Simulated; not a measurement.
## Phonon calculation of HfO2

System: HfO2 (3 atoms in the cell).
Method: DFT PBE, scalar-relativistic, plane waves, PAW, no spin polarisation.

The structure derives from an entry of the Crystallography Open Database. It belongs to a series of runs on one base structure; here: zone-centre phonons at 12 GPa. Figures and captions count atoms from 1; the log counts them from 0 in places.

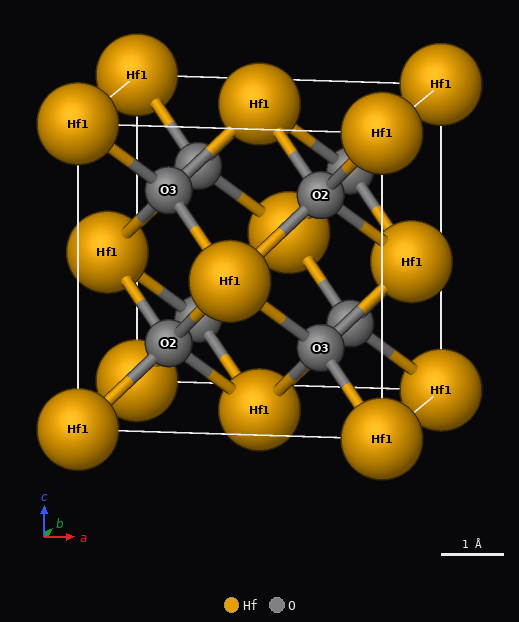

**Figure 1.** The structure as given in the input (ball-and-stick view of the cell 4 times as large as that of the calculation, set on its symmetry axes, seen slightly off an axis; atoms are numbered from 1 in the order of the input). Near neighbours in the crystal (not all of them lie inside the picture): Hf has 8 O at 2.17 Å; O has 4 Hf at 2.17 Å.

**Summary**

| quantity | value |
| --- | --- |
| outcome | converged |
| space group (tolerance 0.01 Å) | Fm-3m (225) |
| electrons treated | 38 |
| free energy | −16861.3585 eV |
| Fermi energy | 16.642 eV |
| gap on the k-point mesh | 3.86 eV |
| ε∞ (xx, yy, zz) | 5.28, 5.28, 5.28 |
| Born charges (mean of the diagonal) | Hf1 (5.56 e); O2, O3 (−2.78 e) |
| hardware | 1 thread of Arm Neoverse V1, 112 GiB of memory available, shared host |
| wall time | 48 s |
| peak memory | 0.57 GiB |

**Remarks**

Spin–orbit coupling is left out, which matters for Hf.

**Input**
```yaml
crystal:
  lattice:
    - [0.0, 2.5113102951, 2.5113102951]
    - [2.5113102951, 0.0, 2.5113102951]
    - [2.5113102951, 2.5113102951, 0.0]
  atoms:
    - { symbol: Hf, position: [0.0, 0.0, 0.0] }
    - { symbol: O, position: [0.25, 0.25, 0.25] }
    - { symbol: O, position: [0.75, 0.75, 0.75] }
basis:
  ecutwfc: 420
kpoints:
  mp_grid: { grid: [8, 8, 8] }
hamiltonian:
  xc: pbe
scf:
  occupations: { method: fixed }
output:
  eigenvalues: true
phonons:
  method: dfpt
  dielectric: true
  rigid_motions: translations
  eigenvectors: true
```

Run as:
```bash
dft run input.yaml --threads 1 --pin off --max-ram 3072MiB --backend cpu --events-out ev --progress --plain --runs-dir out
```

**Log**
```
Engine: dft, aarch64-unknown-linux-gnu
Pseudopotentials: kind: paw
Pseudopotential: Hf, paw, valence charge 26, recommended cutoff 420 eV (normal), Hf.paw
Pseudopotential: O, paw, valence charge 6, recommended cutoff 420 eV (normal), O.paw
Functional definition: PBE
  parameter kappa = 0.804
  parameter beta = 0.06672455060314922
  exchange = pbe_x(kappa = kappa, mu = beta*pi^2/3)
  correlation = pbe_c(beta = beta)
Crystal: 3 atoms, lattice volume = 31.676 Å³
Basis set: ecut = 420 eV, 609 PW (Γ), exchange–correlation on 48×48×48 points (8 copies of the dense FFT grid, shifted against one another)
Bands: 23, of which v1, the nominal top of the filled ones, is band 19 counted from 1 (18 counted from 0)
Symmetry: 48 space group operations
k-points: 95 of 512 (irreducible under 4 space group operations, time reversal used)
Non-local potential: Hf, projectors of the file, l = 0: 3, l = 1: 2, l = 2: 2, l = 3: 3
Non-local potential: O, projectors of the file, l = 0: 2, l = 1: 2, l = 2: 1
PAW form: soft (Blöchl's): semilocal exchange-correlation on the pseudo side does not see the compensation charge
PAW one-centre angular grid: Hf, 590 points (default); XC on 64 Gauss nodes
PAW one-centre angular grid: O, 110 points (default); XC on 64 Gauss nodes
Initial density: superposition of atomic densities (neutral atoms: chi_scale 0, normalization atom), corrected by the library's trained network
Initial wavefunctions: pseudopotential atomic-orbital guess
Functional: x = pbe(κ = 0.804, μ = 0.2195149727645171), c = pbe(β = 0.06672455060314922)
SCF iter   1: F=—  HF=-16861.357367 eV  |F-HF|=—  |Δ(HF+E_count)|=         —  Δρ=2.52e-3  dr2=1.37e-3  ethr=1.77e-3  ⟨swp⟩=4.0  Hψ=7177  notcnv=0  defer=182
preconditioner: auto → none  [insulator: Δε(μ)=3.871 eV  Ē_g=18.418 eV  n_scr=14 (ndim 8)  ℏωp=39.6 eV  f_vac=0.061  ε∞_Penn≈5.6]
SCF iter   2: F=—  HF=-16861.358299 eV  |F-HF|=—  |Δ(HF+E_count)|=   9.32e-4  Δρ=1.81e-3  dr2=6.61e-4  ethr=3.61e-6  ⟨swp⟩=2.1  Hψ=4644  notcnv=0  defer=190
SCF iter   3: F=—  HF=-16861.358281 eV  |F-HF|=—  |Δ(HF+E_count)|=   1.80e-5  Δρ=7.57e-4  dr2=7.47e-5  ethr=1.74e-6  ⟨swp⟩=2.0  Hψ=3627  notcnv=0  defer=190
SCF iter   4: F=—  HF=-16861.358460 eV  |F-HF|=—  |Δ(HF+E_count)|=   1.79e-4  Δρ=9.15e-5  dr2=1.78e-6  ethr=1.97e-7  ⟨swp⟩=2.0  Hψ=3815  notcnv=0  defer=159
SCF iter   5: F=—  HF=-16861.358461 eV  |F-HF|=—  |Δ(HF+E_count)|=   7.93e-7  Δρ=4.86e-5  dr2=4.93e-7  ethr=4.69e-9  ⟨swp⟩=2.1  Hψ=3945  notcnv=0
SCF iter   6: F=—  HF=-16861.358461 eV  |F-HF|=—  |Δ(HF+E_count)|=   5.48e-8  Δρ=2.37e-5  dr2=8.83e-8  ethr=1.30e-9  ⟨swp⟩=2.3  Hψ=3072  notcnv=0
SCF iter   7: F=—  HF=-16861.358461 eV  |F-HF|=—  |Δ(HF+E_count)|=   3.70e-8  Δρ=7.55e-6  dr2=1.50e-8  ethr=2.32e-10  ⟨swp⟩=2.0  Hψ=3847  notcnv=0
SCF iter   8: F=—  HF=-16861.358461 eV  |F-HF|=—  |Δ(HF+E_count)|=   3.55e-9  Δρ=2.84e-6  dr2=2.07e-9  ethr=3.95e-11  ⟨swp⟩=2.0  Hψ=2403  notcnv=0
SCF iter   9: F=-16861.358461 eV  HF=-16861.358461 eV  |F-HF|=2.18e-11  |Δ(HF+E_count)|=  5.13e-10  Δρ=2.86e-7  dr2=2.03e-11  ethr=1.00e-12  ⟨swp⟩=7.0  Hψ=14784  notcnv=0
SCF 1 converged in 9 iterations: F = -16861.358461 eV  dr2 = 2.03e-11
  greatest PAW one-centre occupation: 0.999 electrons in one spin orbital (limit 2), on the Hf atom at site 0 (counted from 0), in its partial waves of l = 3
```

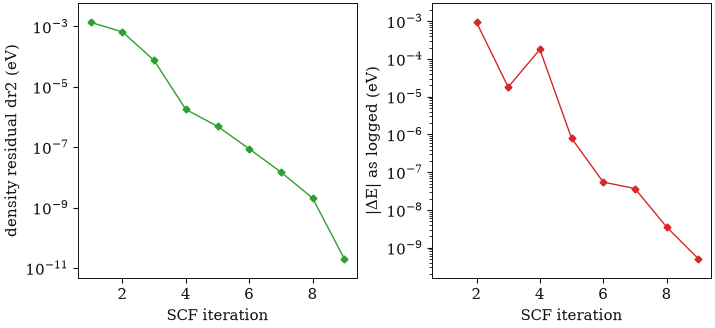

**Figure 2.** Convergence of the self-consistent field: density residual dr2 and size of the energy change against the SCF iteration. The residual falls at every step.

```
DFPT response loops at Γ: preconditioner auto → none (the input reference at scf.mixing.eps_inf says where Resta's filter doesn't serve); β = 0.50; Broyden in place of MSR1
SCF converged after 9 iterations
Free energy (F): -16861.358461 eV
Harris-Foulkes:  -16861.358461 eV  (|F-HF|=2.18e-11)
Internal energy: -16861.358461 eV  (E = F + TS)
E sigma→0 (E₀):  -16861.358461 eV
Fermi energy:    16.641505 eV
--- Per-component energies (eV) ---
  E_band       = 77.362104
  E_kinetic    = 775.032194
  E_local      = -5654.387842  (includes V_loc(G=0)·N_el)
  E_nonlocal   = -1146.821523
  E_hartree    = 2602.832302
  E_xc         = -448.725108
  E_vxc        = -456.137313  (∫ρ·V_xc dr)
  E_paw        = -7243.412853  (= ΣΔE_a)
  E_vpaw       = 1354.007278  (= ΣTr[D̂ρ^β])
  E_aug_tail   = 0.004951  (compensation charges beyond the density's cutoff)
  E_ewald      = -5745.880582
  E_smearing   = -0.000000  (= −TS)
  E_closure    = -0.000000  (closes the sum)
  Σ components = -16861.358461   (vs F -16861.358461, Δ=0.00e0)
--- Band table (eV; the first three rows and the last of 95) ---
  k-point 0: bands = ["-44.2618", "-12.8147", "-12.8147", "-12.8147", "-2.3167", "0.6657", "5.8622", "5.8622", "5.8622", "5.9356", "5.9356", "5.9356", "6.1577", "11.0650", "11.0650", "11.0650", "16.0100", "16.0100", "16.0100", "20.5841", "20.5841", "22.6438", "27.4261"]
  k-point 1: bands = ["-44.2594", "-12.8945", "-12.8232", "-12.8232", "-2.0948", "0.5136", "5.8659", "5.8659", "5.8664", "5.9290", "5.9290", "5.9358", "6.1049", "11.2253", "11.2253", "11.5235", "15.5483", "15.7115", "15.7115", "20.8893", "20.8893", "23.2493", "26.6871"]
  k-point 2: bands = ["-44.2535", "-13.0783", "-12.8437", "-12.8437", "-1.5770", "0.2111", "5.8730", "5.8730", "5.8800", "5.9164", "5.9164", "5.9362", "6.0145", "11.6153", "11.6153", "12.5658", "14.6221", "15.1751", "15.1751", "21.3447", "21.3447", "23.8483", "26.1563"]
  k-point 94: bands = ["-44.2397", "-13.1586", "-13.1586", "-12.9601", "-0.2701", "-0.2701", "5.8880", "5.8893", "5.8968", "5.8992", "5.8992", "5.9263", "5.9263", "11.2037", "11.3960", "13.9868", "13.9868", "15.1496", "16.4246", "21.5605", "21.9309", "23.9705", "23.9705"]
--- Phonons (Γ-DFPT): 2 representative perturbations + reference, on 95 of 512 k-points (Σ response iterations 8) ---
  k mesh reduced under 4 symmetry operations, with k and −k counted as one. Each operation leaves every solved perturbation unchanged. A smaller set is not considered because the run solves the response to a homogeneous field
  ASR residual: 1.293e-4 → 0.000e0 eV/Å²; symmetrization residual: 7.290e-7 eV/Å²
  ASR residual per site (eV/Å²): 9.70e-5 1.29e-4 1.29e-4
  Γ frequencies (cm⁻¹): 0.00 0.00 0.00 260.80 260.80 260.80 601.43 601.43 601.43
  ε∞ (high-frequency dielectric tensor):
        5.278600    -0.000000     0.000000
        0.000000     5.278600     0.000000
        0.000000     0.000000     5.278600
  ε⁰ (static dielectric tensor: ions relaxed, cell fixed):
       31.292698    -0.000000    -0.000000
       -0.000000    31.292698    -0.000000
       -0.000000    -0.000000    31.292698
  ε⁰ − ε∞ (ionic part):
       26.014099    -0.000000    -0.000000
       -0.000000    26.014099    -0.000000
       -0.000000    -0.000000    26.014099
  softest optical mode at Γ: 260.80 cm⁻¹; the repairs (sum rule, projections) moved no ω² at Γ by more than (1.52 cm⁻¹)²
  Born effective charges Z* (e; rows j = field, columns β = displacement):
    site 0:
         5.55934   -0.00000    0.00000
         0.00000    5.55934    0.00000
        -0.00000   -0.00000    5.55934
    site 1:
        -2.77967    0.00000   -0.00000
        -0.00000   -2.77967   -0.00000
         0.00000    0.00000   -2.77967
    site 2:
        -2.77967    0.00000   -0.00000
        -0.00000   -2.77967    0.00000
        -0.00000    0.00000   -2.77967
  Z* charge neutrality: 2.039e-5 e pre-enforcement
  k-mesh period / interband length: 28.4 Å / 1.33 Å = 21.41 at k = (0.0000, 0.0000, 0.0000), direct gap 4.574 eV — 14 or more, which is no proof of convergence
  optical modes at Γ without the LO–TO term, one row a degenerate level:
      ω (cm⁻¹)  modes    IR ((D/Å)²/amu)
        260.80      3            78.8356
        601.43      3             0.0000
  optical modes at Γ + LO–TO along q̂ = [1.0000, 0.0000, 0.0000]:
      ω (cm⁻¹)  modes    IR ((D/Å)²/amu)
        260.80      2            52.5571
        601.43      3             0.0000
        635.00      1            26.2785
  optical modes at Γ + LO–TO along q̂ = [0.0000, 1.0000, 0.0000]:
      ω (cm⁻¹)  modes    IR ((D/Å)²/amu)
        260.80      2            52.5571
        601.43      3             0.0000
        635.00      1            26.2785
  optical modes at Γ + LO–TO along q̂ = [0.0000, 0.0000, 1.0000]:
      ω (cm⁻¹)  modes    IR ((D/Å)²/amu)
        260.80      2            52.5571
        601.43      3             0.0000
        635.00      1            26.2785
```

**File optical_modes.tsv**
```
# format = dft-optical-modes/1
# cell_volume_ang3 = 3.1676057801567406e1
# eps_inf = 5.27859954710209e0 -6.573840876841765e-32 0e0 4.115070314507394e-32 5.27859954710209e0 8.24939992845866e-33 6.419766481290786e-35 3.209883240645393e-35 5.27859954710209e0
# One row of degenerate optical modes each, rigid motions of the cell and of its bodies left out; wavenumber_inv_cm is that of the modes' mean omega^2, negative where that is. nan stands for what is not given.
# A row whose q is 0 0 0 is without the LO-TO term; the others hold that term of the approach to the zone centre along q, a Cartesian unit vector.
# oscillator_strength: the sum of Re conj(p) p^T over the row's modes, p that of Z* e/sqrt(mass) over the atoms, about the cell's centre of mass, e the mode's unit eigenvector; ir_intensity: its trace, 23.0708 in its unit to 1 in that of the other. The rows at q 0 0 0 hold the undamped dielectric function at nu cm^-1, of a cell of V A^3: eps_inf + (4.92064e7/V) sum oscillator_strength/(nu_row |nu_row| - nu^2). That is of the vibrations: a cell of net charge Q e and mass M amu holds -(4.92064e7/V) Q^2/(M nu^2) besides, of its free fall, and where the turns of a body are left out the sum lacks their strength.
# q_x	q_y	q_z	wavenumber_inv_cm	degeneracy	ir_intensity[(D/angstrom)^2/amu]	oscillator_strength_xx[e^2/amu]	oscillator_strength_xy[e^2/amu]	oscillator_strength_xz[e^2/amu]	oscillator_strength_yy[e^2/amu]	oscillator_strength_yz[e^2/amu]	oscillator_strength_zz[e^2/amu]
0e0	0e0	0e0	2.6080173885951916e2	3	7.883562355933752e1	1.1390402188291875e0	-1.8627679063764387e-16	-4.347164191150215e-17	1.1390402188291875e0	-9.674292156637507e-17	1.139040218829188e0
0e0	0e0	0e0	6.014309051231713e2	3	2.7668791356924516e-30	5.222182891316346e-32	2.663213401939194e-32	-2.5770325173867913e-33	6.634631224537145e-32	-7.820850973145586e-33	1.361903429274817e-33
1e0	0e0	0e0	2.608017388595191e2	2	5.2557082372891685e1	1.0084155684905042e-32	1.0235549304559823e-16	3.177439128345862e-17	1.139040218829188e0	1.6530250958344918e-16	1.1390402188291875e0
1e0	0e0	0e0	6.014309051231713e2	3	2.0411591808045483e-28	8.615243838845357e-30	4.558726655114923e-31	-7.388964243526992e-32	4.5408493313044327e-32	-6.092464999007086e-32	1.8672767829669332e-31
1e0	0e0	0e0	6.349984000715816e2	1	2.6278541186445835e1	1.1390402188291875e0	-4.148819697108389e-31	2.0985742705534175e-30	1.511158657488616e-61	-7.643809345438527e-61	3.866425343220688e-60
0e0	1e0	0e0	2.608017388595191e2	2	5.2557082372891685e1	1.1390402188291875e0	9.534524413656913e-17	-6.242440582282483e-17	5.300591806706035e-32	-2.2646226382089456e-16	1.139040218829188e0
0e0	1e0	0e0	6.014309051231712e2	3	2.471872569169044e-28	8.483364342215544e-32	-5.339529321276842e-31	3.992171455160256e-32	1.0350952051082701e-29	1.090361828690645e-30	2.785163366764148e-31
0e0	1e0	0e0	6.349984000715816e2	1	2.6278541186445835e1	2.4658873231731067e-32	-1.6759310356321989e-16	-2.419770239573386e-32	1.1390402188291875e0	1.6445877333850544e-16	2.374515638772355e-32
0e0	0e0	1e0	2.6080173885951916e2	2	5.255708237289167e1	1.1390402188291875e0	-2.402300354438045e-16	-3.112690064171575e-31	1.1390402188291875e0	1.5731979323173426e-16	2.1728396358045638e-32
0e0	0e0	1e0	6.014309051231712e2	3	4.684155776520837e-29	4.540670746877113e-32	3.102727223707784e-32	-2.7578460931091437e-32	3.7775292400607174e-31	-7.718703108183794e-31	1.6071820769417015e-30
0e0	0e0	1e0	6.349984000715816e2	1	2.6278541186445846e1	1.1587101167153414e-37	-1.5885652952037867e-34	3.632929155520427e-19	2.1778869975516475e-31	-4.980663492223171e-16	1.139040218829188e0
```

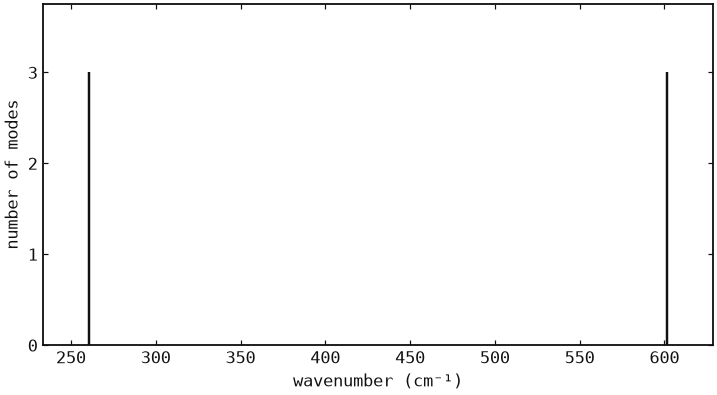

**Figure 3.** Optical phonons at the zone centre (no LO–TO term); neighbouring modes closer than 3 cm⁻¹ are counted in one stick. 6 modes from 261 to 601 cm⁻¹, none imaginary.

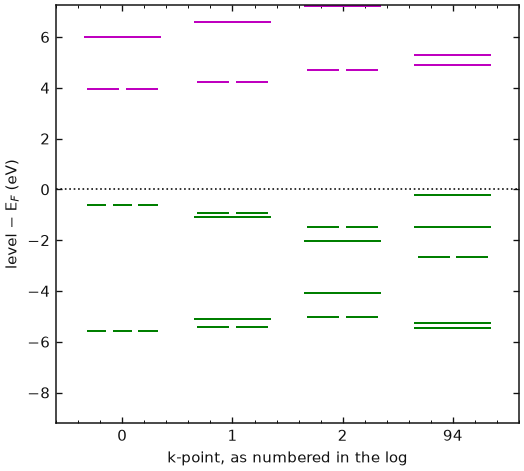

**Figure 4.** Kohn–Sham levels near the Fermi level (dotted) at the few k-points that the log prints; levels within 0.02 eV of each other stand side by side. Among these points the highest filled and lowest empty levels are 4.16 eV apart; the gap on the full mesh, 3.86 eV, has an edge at a point that isn't printed.
